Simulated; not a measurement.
# WSe₂: single-point calculation

System: WSe₂ (P1, 6 atoms in the cell).
Method: DFT PBE+D3(BJ), scalar-relativistic, plane waves, PAW, PAW set soft_1, no spin polarisation.

The structure derives from a Materials Project entry. Figures and captions count atoms from 1; the log counts them from 0 in places.

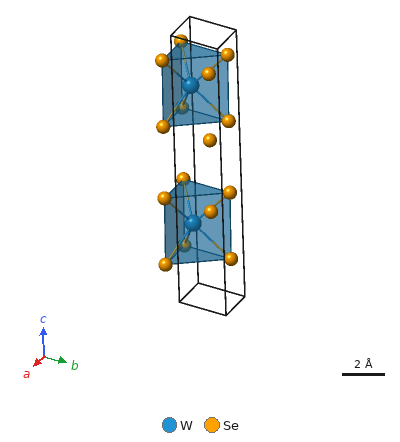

**Figure 1.** The structure as given in the input (polyhedral view of the cell of the calculation, set on other vectors, seen slightly off an axis; polyhedra are completed across the faces of the cell). An atom can appear more than once, as a periodic image.

The input:
```yaml
crystal:
  lattice:
    - [-3.2789854852, 0.0, 0.0]
    - [-1.6394927426, -2.8396847288, 0.0]
    - [-0.9563707665, -1.1832019703, 14.0112373504]
  atoms:
    - { symbol: W, position: [-0.0625, -0.3125, 0.75] }
    - { symbol: W, position: [-0.0208333333, -0.1041666667, 0.25] }
    - { symbol: Se, position: [0.2608102978, -0.0292818443, 0.8702764262] }
    - { symbol: Se, position: [0.3024769645, 0.1790514891, 0.3702764262] }
    - { symbol: Se, position: [0.3225230355, 0.2792818442, 0.1297235738] }
    - { symbol: Se, position: [0.2808563688, 0.0709485109, 0.6297235738] }
basis:
  ecutwfc: 420
kpoints:
  mp_grid: { grid: [9, 9, 2] }
hamiltonian:
  xc: pbe
  pseudopotentials: { kind: paw, paw: { folder: soft_1 } }
  dispersion: d3bj
scf:
  occupations: { method: gaussian, width: 0.05 }
output:
  forces: true
  stress: true
  eigenvalues: true
  write_density: true
  write_potential: true
  elf: true
  volumetric_format: npy
```

Run on 2 threads of Arm Neoverse N1, 98 GiB of memory available, shared host.

Launched with:
```bash
dft run input.yaml --threads 2 --pin off --max-ram 4096MiB --backend cpu --events-out ev --progress --plain --runs-dir out
```

Log:
```
Engine: dft, aarch64-unknown-linux-gnu
Pseudopotentials: kind: paw
Pseudopotential: W, paw, valence charge 14, recommended cutoff 420 eV (normal), [file]
Pseudopotential: Se, paw, valence charge 16, recommended cutoff 420 eV (normal), [file]
Functional definition: PBE
  parameter kappa = 0.804
  parameter beta = 0.06672455060314922
  exchange = pbe_x(kappa = kappa, mu = beta*pi^2/3)
  correlation = pbe_c(beta = beta)
Crystal: 6 atoms, lattice volume = 130.463 Å³
Basis set: ecut = 420 eV, 2599 PW (Γ), exchange–correlation on 48×48×192 points (8 copies of the dense FFT grid, shifted against one another)
Bands: 56, of which v1, the nominal top of the filled ones, is band 46 counted from 1 (45 counted from 0)
Symmetry: 1 space group operations
Space group: P1 (ITA 1), of the structure as read, at distance tolerance 5.1e-5 Å
k-points: 82 of 162 (time reversal used)
Non-local potential: W, projectors of the file, l = 0: 3, l = 1: 2, l = 2: 2, l = 3: 1
Non-local potential: Se, projectors of the file, l = 0: 2, l = 1: 2, l = 2: 3, l = 3: 1
PAW form: soft (Blöchl's): semilocal exchange-correlation on the pseudo side does not see the compensation charge
PAW one-centre angular grid: W, 590 points (default); XC on 64 Gauss nodes
PAW one-centre angular grid: Se, 590 points (default); XC on 64 Gauss nodes
Initial density: superposition of atomic densities (chi_scale 0.1, normalization cell, long waves kept (reshape's long-wave potential 0.05 eV rms))
Initial wavefunctions: pseudopotential atomic-orbital guess
Functional: x = pbe(κ = 0.804, μ = 0.2195149727645171), c = pbe(β = 0.06672455060314922)
SCF iter   1: F=—  HF=-42655.150540 eV  |F-HF|=—  |Δ(HF+E_count)|=         —  Δρ=3.49e-2  dr2=5.97e0  ethr=3.10e-3  ⟨swp⟩=6.8  Hψ=16988  notcnv=0  defer=1
preconditioner: auto → Resta (q_TF=auto, 2.574 Å⁻¹)  ε∞=5.8  [insulator: Δε(μ)=1.201 eV  Ē_g=8.938 eV  σ=0.050 eV  W_gap=1.00  n_scr=46 (ndim 8)  ℏωp=19.5 eV  f_vac=0.106  D(μ)=0.00/eV (n_scr^D=0)  ε∞_Penn≈5.8]
SCF iter   2: F=—  HF=-42654.297779 eV  |F-HF|=—  |Δ(HF+E_count)|=   8.53e-1  Δρ=2.21e-2  dr2=8.65e-1  ethr=3.10e-3  ⟨swp⟩=2.6  Hψ=6398  notcnv=0  defer=222
SCF iter   3: F=—  HF=-42654.106123 eV  |F-HF|=—  |Δ(HF+E_count)|=   1.92e-1  Δρ=8.76e-3  dr2=3.04e-1  ethr=9.41e-4  ⟨swp⟩=2.1  Hψ=6158  notcnv=0  defer=222
SCF iter   4: F=—  HF=-42654.053753 eV  |F-HF|=—  |Δ(HF+E_count)|=   5.24e-2  Δρ=2.48e-3  dr2=1.29e-2  ethr=3.31e-4  ⟨swp⟩=2.3  Hψ=6157  notcnv=0  defer=222
SCF iter   5: F=—  HF=-42654.056158 eV  |F-HF|=—  |Δ(HF+E_count)|=   2.40e-3  Δρ=1.07e-3  dr2=3.04e-3  ethr=1.40e-5  ⟨swp⟩=2.0  Hψ=8968  notcnv=0  defer=222
SCF iter   6: F=—  HF=-42654.057918 eV  |F-HF|=—  |Δ(HF+E_count)|=   1.76e-3  Δρ=4.68e-4  dr2=3.59e-4  ethr=3.30e-6  ⟨swp⟩=2.0  Hψ=7937  notcnv=0  defer=222
SCF iter   7: F=—  HF=-42654.058591 eV  |F-HF|=—  |Δ(HF+E_count)|=   6.73e-4  Δρ=1.13e-4  dr2=2.03e-5  ethr=3.90e-7  ⟨swp⟩=2.1  Hψ=5856  notcnv=0  defer=222
SCF iter   8: F=—  HF=-42654.058628 eV  |F-HF|=—  |Δ(HF+E_count)|=   3.71e-5  Δρ=5.15e-5  dr2=1.33e-5  ethr=2.20e-8  ⟨swp⟩=2.0  Hψ=8095  notcnv=0  defer=222
SCF iter   9: F=—  HF=-42654.058633 eV  |F-HF|=—  |Δ(HF+E_count)|=   4.68e-6  Δρ=2.44e-5  dr2=4.79e-6  ethr=1.44e-8  ⟨swp⟩=2.0  Hψ=5536  notcnv=0  defer=222
SCF iter  10: F=—  HF=-42654.058633 eV  |F-HF|=—  |Δ(HF+E_count)|=   7.05e-7  Δρ=1.16e-5  dr2=7.38e-7  ethr=5.20e-9  ⟨swp⟩=2.0  Hψ=5306  notcnv=0  defer=222
SCF iter  11: F=-42654.058634 eV  HF=-42654.058634 eV  |F-HF|=4.59e-8  |Δ(HF+E_count)|=   1.33e-7  Δρ=2.47e-6  dr2=5.32e-8  ethr=1.09e-10  ⟨swp⟩=14.3  Hψ=33141  notcnv=0
SCF 1 converged in 11 iterations: F = -42654.058634 eV  dr2 = 5.32e-8
  greatest PAW one-centre occupation: 1.000 electrons in one spin orbital (limit 2), on the Se atom at site 4 (counted from 0), in its partial waves of l = 2
```

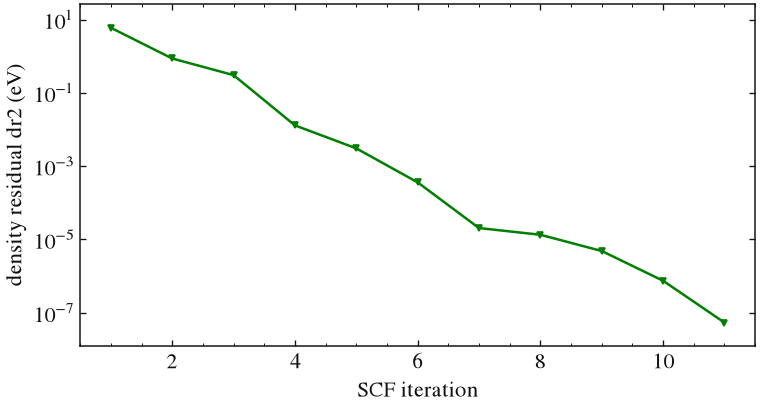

**Figure 2.** Convergence of the self-consistent field: density residual dr2 against the SCF iteration. The residual falls at every step.

```
SCF converged after 11 iterations
Free energy (F): -42654.058634 eV
Harris-Foulkes:  -42654.058634 eV  (|F-HF|=4.59e-8)
Internal energy: -42654.058634 eV  (E = F + TS)
E sigma→0 (E₀):  -42654.058634 eV
Fermi energy:    11.832916 eV
--- Per-component energies (eV) ---
  E_band       = -1824.760693
  E_kinetic    = 1289.579773
  E_local      = -13709.738858  (includes V_loc(G=0)·N_el)
  E_nonlocal   = -1467.668777
  E_hartree    = 6982.631766
  E_xc         = -877.665417
  E_vxc        = -826.875157  (∫ρ·V_xc dr)
  E_paw        = -25674.992811  (= ΣΔE_a)
  E_vpaw       = -1075.321143  (= ΣTr[D̂ρ^β])
  E_aug_tail   = -0.001233  (compensation charges beyond the density's cutoff)
  E_ewald      = -9193.608993
  E_disp       = -2.594083  (pairwise vdW)
  E_smearing   = -0.000000  (= −TS)
  E_closure    = 0.000000  (closes the sum)
  Σ components = -42654.058634   (vs F -42654.058634, Δ=0.00e0)
--- Forces (eV/Å), atoms counted from 1 ---
  atom   1  W      0.00271738     0.00087885     0.02473513
  atom   2  W     -0.00153679    -0.00151251    -0.02247376
  atom   3  Se     0.00589526     0.00539441     0.10420750
  atom   4  Se     0.00117353    -0.00035054    -0.00251859
  atom   5  Se    -0.00907120    -0.00378750    -0.10579743
  atom   6  Se     0.00082023    -0.00062188     0.00184773
  max |Σ_I F_I| component: 1.59e-6 eV/Å
--- Stress (GPa, compression-positive) ---
       -0.015288       0.043888      -0.049962
        0.043888       0.027350      -0.029611
       -0.049962      -0.029611      -0.708668
  P = ⅓ Tr σ = -0.2322 GPa (-2.322 kbar)
--- Band table (eV; the first three rows and the last of 82) ---
  k-point 0: bands = ["-62.8686", "-62.8655", "-36.4417", "-36.4416", "-36.4383", "-36.4382", "-36.4351", "-36.4351", "-36.4317", "-36.4317", "-36.4107", "-36.4105", "-36.4071", "-36.4070", "-36.4054", "-36.4053", "-36.4020", "-36.4019", "-36.3980", "-36.3944", "-36.3928", "-36.3894", "-27.1337", "-27.1304", "-26.9868", "-26.9866", "-26.9837", "-26.9835", "-3.7886", "-3.6889", "-2.5863", "-2.4138", "4.5190", "5.1134", "8.0646", "8.8094", "8.8121", "8.8153", "8.8179", "9.6979", "9.9401", "9.9462", "9.9496", "9.9558", "10.2827", "11.1458", "14.0778", "14.0918", "14.0984", "14.1388", "14.2243", "14.2747", "14.2770", "14.3015", "15.7783", "16.5218"]
  k-point 1: bands = ["-62.8686", "-62.8655", "-36.4417", "-36.4416", "-36.4383", "-36.4382", "-36.4351", "-36.4351", "-36.4317", "-36.4317", "-36.4107", "-36.4105", "-36.4071", "-36.4070", "-36.4054", "-36.4053", "-36.4020", "-36.4019", "-36.3980", "-36.3944", "-36.3928", "-36.3894", "-27.1337", "-27.1304", "-26.9868", "-26.9866", "-26.9837", "-26.9835", "-3.7452", "-3.7383", "-2.5023", "-2.4928", "4.7703", "4.7998", "8.7062", "8.7647", "8.8077", "8.8108", "8.8164", "8.8200", "9.9360", "9.9431", "9.9527", "9.9597", "10.8680", "10.9129", "14.0654", "14.0850", "14.1224", "14.1562", "14.2005", "14.2455", "14.2894", "14.3201", "16.1479", "16.1505"]
  k-point 2: bands = ["-62.8674", "-62.8642", "-36.4417", "-36.4411", "-36.4382", "-36.4377", "-36.4351", "-36.4346", "-36.4317", "-36.4312", "-36.4109", "-36.4106", "-36.4073", "-36.4071", "-36.4056", "-36.4054", "-36.4022", "-36.4020", "-36.3977", "-36.3941", "-36.3926", "-36.3891", "-27.1279", "-27.1246", "-27.0153", "-27.0123", "-26.9933", "-26.9902", "-3.6013", "-3.5026", "-2.4862", "-2.3219", "4.7598", "5.3512", "7.8878", "8.2661", "8.2738", "8.9298", "8.9904", "8.9983", "9.6364", "9.6491", "9.7743", "10.2324", "10.3436", "10.9678", "13.4313", "13.7147", "13.8178", "13.8891", "13.9996", "14.0571", "14.3928", "14.4409", "16.6775", "17.4008"]
  k-point 81: bands = ["-62.8577", "-62.8545", "-36.4414", "-36.4379", "-36.4373", "-36.4348", "-36.4339", "-36.4313", "-36.4308", "-36.4274", "-36.4123", "-36.4115", "-36.4087", "-36.4079", "-36.4071", "-36.4061", "-36.4037", "-36.4027", "-36.3957", "-36.3921", "-36.3905", "-36.3870", "-27.2180", "-27.2149", "-27.0824", "-27.0791", "-27.0610", "-27.0578", "-1.6560", "-1.6346", "-1.4534", "-1.4337", "4.8655", "4.8846", "5.8699", "5.8982", "6.8645", "6.9460", "7.9339", "7.9669", "8.7563", "8.9088", "9.0611", "9.1987", "10.6019", "10.6510", "13.4944", "13.5200", "14.0292", "14.0719", "14.7025", "14.9460", "14.9865", "15.0801", "15.9147", "16.0740"]
```

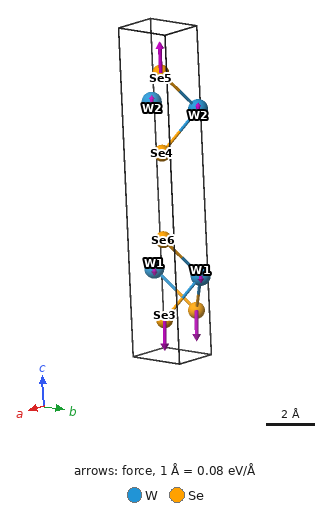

**Figure 3.** Forces on the atoms as pink arrows (ball-and-stick view of the cell of the calculation, set on other vectors, seen slightly off an axis; atoms are numbered from 1 in the order of the input); the smallest are left out. The largest act on Se3, Se5 (0.11 eV/Å). The geometry is not a stationary point of this energy.

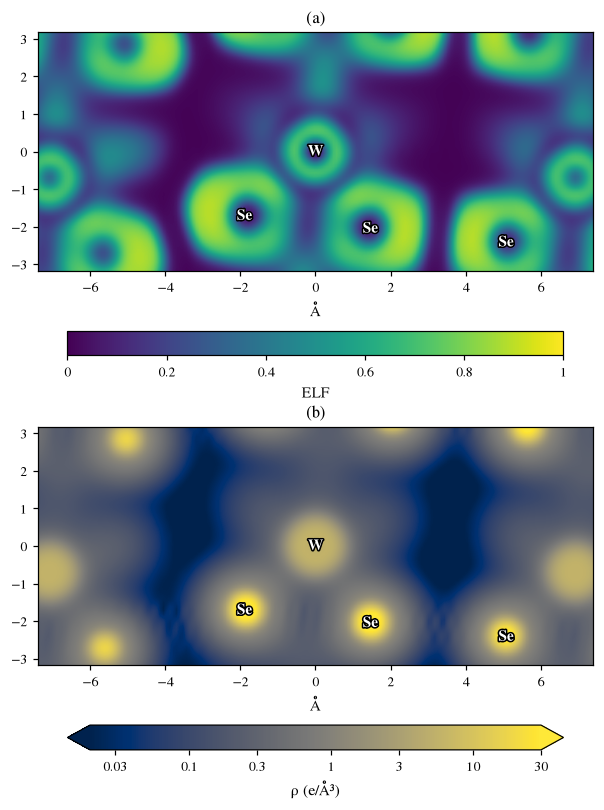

**Figure 4.** (a) ELF; (b) valence electron density on the (11̄0) plane of the conventional cell. The section cuts through W and Se sites. W–Se (2.53 Å): ρ at the midpoint is about 0.55 e/Å³; the ELF is about 0.55 at the midpoint. Away from the nuclei the density in this plane falls to 0.008 e/Å³ at its lowest. The strong features right at W lie inside the PAW spheres (semicore, d or f shells) and say nothing about bonding. The plotted fields are those of the smooth pseudo-waves, so they aren't physical inside the PAW spheres.

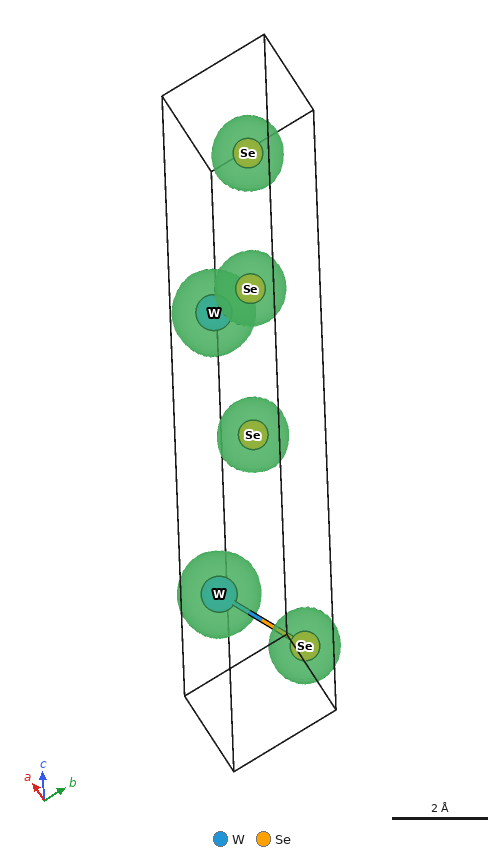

**Figure 5.** Isosurface of the valence pseudo-density at 1 e/Å³ (green), seen at an oblique angle. Sticks mark near contacts. The outline is the cell set on symmetry axes. At this value the density breaks into separate islands; it holds about 70 % of the electrons treated as valence (semicore included). It is pinched off along the W–Se (2.53 Å) contacts. On the grid the lowest density along these lines, outside the cores, is 0.55 e/Å³ (W–Se, 2.53 Å).

Key numbers:

| quantity | value |
| --- | --- |
| outcome | converged |
| space group (tolerance 0.01 Å) | P1 (1) |
| electrons treated | 92 |
| free energy | −42654.0586 eV |
| Fermi energy | 11.833 eV |
| gap on the k-point mesh | 1.38 eV |
| pressure | −0.23 GPa |
| largest force (length of the vector) | 0.106 eV/Å |
| wall time | 77 s (CPU time 2.5 min) |
| peak memory | 0.66 GiB |

Spin–orbit coupling is left out, which matters for W.
